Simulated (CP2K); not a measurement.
**Run report: Se, geometry relaxation (part 1 of 4)**

System: Se (3 atoms in the cell).
Method: DFT, PBE, Gaussian and plane waves, basis DZVP-MOLOPT-SR-GTH, GTH potentials (CP2K 2026.2).

The structure derives from an entry of the Crystallography Open Database. The geometry comes from this level: r2scan-rvv10.

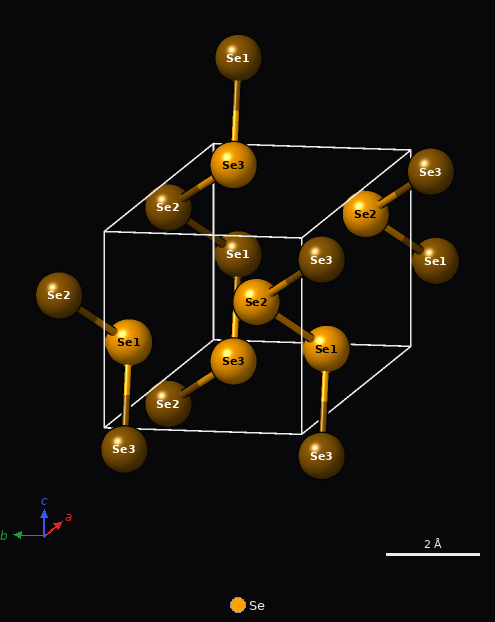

**Figure 1.** The structure as given in the input (ball-and-stick view of the cell of the calculation, seen at an oblique angle; neighbours outside the cell are drawn fainter; atoms are numbered from 1 in the order of the input).

## Input
```
&GLOBAL
 PROJECT run
 RUN_TYPE CELL_OPT
 PRINT_LEVEL LOW
&END GLOBAL
&MOTION
 &CELL_OPT
  OPTIMIZER BFGS
  KEEP_SPACE_GROUP T
  KEEP_SYMMETRY F
  EXTERNAL_PRESSURE [bar] 0.0
  PRESSURE_TOLERANCE [bar] 300
  MAX_FORCE 3e-4
  MAX_ITER 30
 &END CELL_OPT
 &PRINT
  &CELL
  &END CELL
  &FORCES
  &END FORCES
  &STRESS
  &END STRESS
 &END PRINT
&END MOTION
&FORCE_EVAL
 METHOD QS
 STRESS_TENSOR ANALYTICAL
 &DFT
  BASIS_SET_FILE_NAME BASIS_MOLOPT
  POTENTIAL_FILE_NAME GTH_POTENTIALS
  &QS
   EXTRAPOLATION USE_GUESS
  &END QS
  &MGRID
   CUTOFF 280
   REL_CUTOFF 50
  &END MGRID
  &XC
   &XC_FUNCTIONAL PBE
   &END XC_FUNCTIONAL
  &END XC
  &KPOINTS
   SCHEME MONKHORST-PACK 5 5 5
   SYMMETRY F
   FULL_GRID F
  &END KPOINTS
  &SCF
   ADDED_MOS 9
   EPS_SCF 1e-6
   MAX_SCF 80
   &DIAGONALIZATION
   &END DIAGONALIZATION
   &MIXING
    METHOD BROYDEN_MIXING
    ALPHA 0.3
   &END MIXING
   &SMEAR
    METHOD FERMI_DIRAC
    ELECTRONIC_TEMPERATURE [K] 232
   &END SMEAR
   &PRINT
    &ITERATION_INFO
    &END ITERATION_INFO
   &END PRINT
  &END SCF
 &END DFT
 &SUBSYS
  &CELL
   A 4.29264775 0.00000000 0.00000000
   B -2.14632388 3.71754200 0.00000000
   C 0.00000000 -0.00000000 5.04085705
  &END CELL
  &COORD
   SCALED
   Se 0.22846780 0.00000000 0.33333333
   Se -0.00000000 0.22846780 0.66666667
   Se 0.77153220 0.77153220 0.00000000
  &END COORD
  &KIND Se
   BASIS_SET DZVP-MOLOPT-SR-GTH
   POTENTIAL GTH-PBE
  &END KIND
 &END SUBSYS
 &PRINT
  &STRESS_TENSOR
  &END STRESS_TENSOR
  &FORCES
  &END FORCES
 &END PRINT
&END FORCE_EVAL
```

Run as:
```bash
cp2k.psmp -i run.inp
```

## Output
```
CP2K| version string:                                       CP2K version 2026.2
 CP2K|            -lib tblite libvori libbqb
 CP2K| Input file name                                                   run.inp

 GLOBAL| Force Environment number                                              1
 GLOBAL| Cholesky decomposition library                                ScaLAPACK
 GLOBAL| Direct generalized diagonalization requested                          F
 GLOBAL| Matrix multiplication library                                 ScaLAPACK

 GENERATE|  Preliminary Number of Bonds generated:                             0
 GENERATE|  Achieved consistency in connectivity generation.

 *******************************************************************************
 *******************************************************************************
 **                                                                           **
 **     #####                         ##              ##                      **
 **    ##   ##            ##          ##              ##                      **
 **   ##     ##                       ##            ######                    **
 **   ##     ##  ##   ##  ##   #####  ##  ##   ####   ##    #####    #####    **
 **   ##     ##  ##   ##  ##  ##      ## ##   ##      ##   ##   ##  ##   ##   **
 **   ##  ## ##  ##   ##  ##  ##      ####     ###    ##   ######   ######    **
 **    ##  ###   ##   ##  ##  ##      ## ##      ##   ##   ##       ##        **
 **     #######   #####   ##   #####  ##  ##  ####    ##    #####   ##        **
 **           ##                                                    ##        **
 **                                                                           **
 **                                                ... make the atoms dance   **
 **                                                                           **
 **                      J. Chem. Phys. 152, 194103 (2020)                    **
 **                                                                           **
 *******************************************************************************

 TOTAL NUMBERS AND MAXIMUM NUMBERS

  Total number of            - Atomic kinds:                                   1
                             - Atoms:                                          3
                             - Shell sets:                                     3
                             - Shells:                                        15
                             - Primitive Cartesian functions:                 12
                             - Cartesian basis functions:                     42
                             - Spherical basis functions:                     39

  Maximum angular momentum of the orbital basis functions:                     2

 SCF PARAMETERS         Density guess:                                    ATOMIC
                        --------------------------------------------------------
                        max_scf:                                              80
                        max_scf_history:                                       0
                        max_diis:                                              4
                        --------------------------------------------------------
                        eps_scf:                                        1.00E-06
                        eps_scf_history:                                0.00E+00
                        eps_diis:                                       1.00E-01
                        eps_eigval:                                     1.00E-05
                        --------------------------------------------------------
                        level_shift [a.u.]:                             0.000000
                        added MOs                                         9    0
                        --------------------------------------------------------
                        Mixing method:                            BROYDEN_MIXING
                                                charge density mixing in g-space
                        --------------------------------------------------------
                        Smear method:                                FERMI_DIRAC
                        Electronic temperature [K]:                        232.0
                        Electronic temperature [a.u.]:                  7.35E-04
                        Accuracy threshold:                             1.00E-10
                        --------------------------------------------------------
                        No outer SCF

 CELL_OPT| Pressure tolerance [bar]:                                       300.0
 CELL_OPT| Keep volume of cell:                                               NO
 CELL_OPT| Keep angles between the cell vectors:                              NO
 CELL_OPT| Keep cell symmetry:                                                NO
 CELL_OPT| Constraint:                                                      NONE

 BFGS| Use rational function optimization for step estimation:                NO
 BFGS| Use model Hessian for initial guess:                                   NO
 BFGS| Restart Hessian:                                                       NO
 BFGS| Trust radius:                                                       0.472

 -------------------------------------------------------------------------------
 ----                   SPACE GROUP SYMMETRY INFORMATION                    ----
 -------------------------------------------------------------------------------
 SPGR| SPACE GROUP NUMBER:                                                   152
 SPGR| INTERNATIONAL SYMBOL:                                              P3_121
 SPGR| POINT GROUP SYMBOL:                                                    32
 SPGR| SCHOENFLIES SYMBOL:                                                  D3^4
 SPGR| NUMBER OF SYMMETRY OPERATIONS:                                          6
 SPGR| NUMBER OF UNIQUE ROTATIONS:                                             6
 SPGR| NUMBER OF REDUCED SYMMETRY OPERATIONS:                                  6
 SPGR| NUMBER OF PARTICLES AND SYMMETRIZED PARTICLES:                  3       3
 SPGR| NUMBER OF ATOMS AND SYMMETRIZED ATOMS:                          3       3
 SPGR| NUMBER OF SHELLS AND SYMMETRIZED SHELLS:                        0       0

 *******************************************************************************
 ***                     STARTING   CELL   OPTIMIZATION                      ***
 ***                                   BFGS                                  ***
 *******************************************************************************

 CELL| Volume [angstrom^3]:                                            80.442492
 CELL| Vector a [angstrom]:       4.293     0.000     0.000   |a| =     4.292648
 CELL| Vector b [angstrom]:      -2.146     3.718     0.000   |b| =     4.292648
 CELL| Vector c [angstrom]:       0.000    -0.000     5.041   |c| =     5.040857
 CELL| Angle (b,c), alpha [degree]:                                    90.000000
 CELL| Angle (a,c), beta  [degree]:                                    90.000000
 CELL| Angle (a,b), gamma [degree]:                                   120.000000
 CELL| Numerically orthorhombic:                                              NO
 CELL| Periodicity                                                           XYZ

 Extrapolation method: initial_guess

 Number of electrons:                                                         18
 Number of occupied orbitals:                                                  9
 Number of molecular orbitals:                                                18

 Number of orbital functions:                                                 39
 Number of independent orbital functions:                                     39

 SCF WAVEFUNCTION OPTIMIZATION

  ------------------------------------------------------------------------------
     1 NoMix/Diag. 0.30E+00    0.4     0.41913998       -28.4111832256 -2.84E+01
     2 Broy./Diag. 0.30E+00    0.5     0.00815481       -28.3047668644  1.06E-01
     3 Broy./Diag. 0.30E+00    0.7     0.01751823       -28.2849300480  1.98E-02
     4 Broy./Diag. 0.30E+00    0.6     0.00290651       -28.2802261386  4.70E-03
     5 Broy./Diag. 0.30E+00    0.5     0.00061011       -28.2850941720 -4.87E-03
     6 Broy./Diag. 0.30E+00    0.7     0.00022546       -28.2844109779  6.83E-04
     7 Broy./Diag. 0.30E+00    0.5     0.00000921       -28.2840713612  3.40E-04
     8 Broy./Diag. 0.30E+00    0.5     0.00000793       -28.2842046951 -1.33E-04
     9 Broy./Diag. 0.30E+00    0.6     0.00000041       -28.2842391344 -3.44E-05

  *** SCF run converged in     9 steps ***

  Electronic density on regular grids:        -18.0000000000        0.0000000000
  Core density on regular grids:               17.9999999967       -0.0000000033
  Total charge density on r-space grids:       -0.0000000033
  Total charge density g-space grids:          -0.0000000033

  Overlap energy of the core charge distribution:               0.00000000919632
  Self energy of the core charge distribution:                -59.73772061093890
  Core Hamiltonian energy:                                     13.35725965802753
  Hartree energy:                                              24.25802960052160
  Exchange-correlation energy:                                 -6.16180779123698
  Electronic entropic energy:                                  -0.00000000000010
  Fermi energy:                                                 0.14539409306656

  Total energy:                                               -28.28423913443052
  Total energy (extrapolated to T->0):                        -28.28423913443047

 ENERGY| Total FORCE_EVAL ( QS ) energy [hartree]            -28.284233057805199

 FORCES| Atomic forces [hartree/bohr]
 FORCES|   Atom     x               y               z               |f|
 FORCES|      1  9.75485428E-03  1.62617750E-08 -1.42306078E-09   9.75485428E-03
 FORCES|      2 -4.87741176E-03  8.44798089E-03  3.99178033E-09   9.75487194E-03
 FORCES|      3 -4.87745589E-03 -8.44802033E-03 -2.56870474E-09   9.75492816E-03
 FORCES| Sum    -1.33781070E-08 -2.31724792E-08  1.48073302E-14
 FORCES| Total atomic force                                       2.67570092E-08

 STRESS| Analytical stress tensor [bar]
 STRESS|                        x                   y                   z
 STRESS|      x        2.56021982729E+04  -2.52292705214E-01  -6.29759236941E-03
 STRESS|      y       -2.52292705214E-01   2.56020706787E+04  -3.30030477260E-02
 STRESS|      z       -6.29759236941E-03  -3.30030477260E-02   3.87807243431E+04
 STRESS| 1/3 Trace                                             2.99949977649E+04
 STRESS| Determinant                                           2.54195738372E+13

 STRESS| Eigenvectors and eigenvalues of the analytical stress tensor [bar]
 STRESS|                        1                   2                   3
 STRESS| Eigenvalues   2.56018742419E+04   2.56023947097E+04   3.87807243432E+04
 STRESS|      x           0.614348117390      0.789035101031     -0.000000477820
 STRESS|      y           0.789035101028     -0.614348117389     -0.000002504272
 STRESS|      z           0.000002269506     -0.000001161478      0.999999999997

 SPGR STRESS| Symmetrized stress tensor [GPa]
 SPGR STRESS|                        x                   y                   z
 SPGR STRESS|      x        2.56021344827E+00  -3.44342232914E-09  -6.33762753517E-23
 SPGR STRESS|      y       -3.44342232914E-09   2.56021344689E+00   1.26752550703E-22
 SPGR STRESS|      z       -6.33762753517E-23   1.26752550703E-22   3.87807243431E+00
 SPGR STRESS| 1/3 Trace                                             2.99949977649E+00
 SPGR STRESS| Determinant                                           2.54195738399E+01

 SPGR STRESS| Eigenvectors and eigenvalues of the symmetrized stress tensor [GPa]
 SPGR STRESS|                        1                   2                   3
 SPGR STRESS| Eigenvalues   2.56021344407E+00   2.56021345109E+00   3.87807243431E+00
 SPGR STRESS|      x           0.634129353271      0.773226980466     -0.000000000000
 SPGR STRESS|      y           0.773226980466     -0.634129353271      0.000000000000
 SPGR STRESS|      z          -0.000000000000      0.000000000000      1.000000000000

 OPT| **************************************************************************
 OPT| Step number                                                              0
 OPT| Optimization method                                                   BFGS
 OPT| Total energy [hartree]                                      -28.2842330578
 OPT| Internal pressure [bar]                                   29994.9977649073
 OPT| Used time [s]                                                        6.083
 OPT| **************************************************************************
 OPT| Estimated peak process memory [MiB]                                    220

 --------------------------
 OPTIMIZATION STEP:      1
 --------------------------

 CELL| Volume [angstrom^3]:                                            80.640833
 CELL| Vector a [angstrom]:       4.296     0.000     0.000   |a| =     4.295729
 CELL| Vector b [angstrom]:      -2.146     3.721     0.000   |b| =     4.295730
 CELL| Vector c [angstrom]:      -0.000     0.000     5.045   |c| =     5.044832
 CELL| Angle (b,c), alpha [degree]:                                    90.000000
 CELL| Angle (a,c), beta  [degree]:                                    90.000000
 CELL| Angle (a,b), gamma [degree]:                                   119.976270
 CELL| Numerically orthorhombic:                                              NO
 CELL| Periodicity                                                           XYZ

 Extrapolation method: initial_guess

 Number of electrons:                                                         18
 Number of occupied orbitals:                                                  9
 Number of molecular orbitals:                                                18

 Number of orbital functions:                                                 39
 Number of independent orbital functions:                                     39

 SCF WAVEFUNCTION OPTIMIZATION

  ------------------------------------------------------------------------------
     1 Broy./Diag. 0.30E+00    0.5     0.41902800       -28.4050115373 -2.84E+01
     2 Broy./Diag. 0.30E+00    0.6     0.00806663       -28.3090430874  9.60E-02
     3 Broy./Diag. 0.30E+00    0.7     0.01736058       -28.2862711027  2.28E-02
     4 Broy./Diag. 0.30E+00    0.6     0.00288266       -28.2808396686  5.43E-03
     5 Broy./Diag. 0.30E+00    0.5     0.00061131       -28.2854677841 -4.63E-03
     6 Broy./Diag. 0.30E+00    0.5     0.00022153       -28.2847827657  6.85E-04
     7 Broy./Diag. 0.30E+00    0.7     0.00000891       -28.2844530400  3.30E-04
     8 Broy./Diag. 0.30E+00    0.7     0.00000769       -28.2845853670 -1.32E-04
     9 Broy./Diag. 0.30E+00    0.6     0.00000041       -28.2846195341 -3.42E-05

  *** SCF run converged in     9 steps ***

  Electronic density on regular grids:        -18.0000000000        0.0000000000
  Core density on regular grids:               17.9999999967       -0.0000000033
  Total charge density on r-space grids:       -0.0000000032
  Total charge density g-space grids:          -0.0000000032
```

Timing: the PBE relaxation behind this (3 atoms in its input) took 2.3 min of wall time on 2 threads of Arm Neoverse N1. The host was shared with other jobs, which can slow a run.
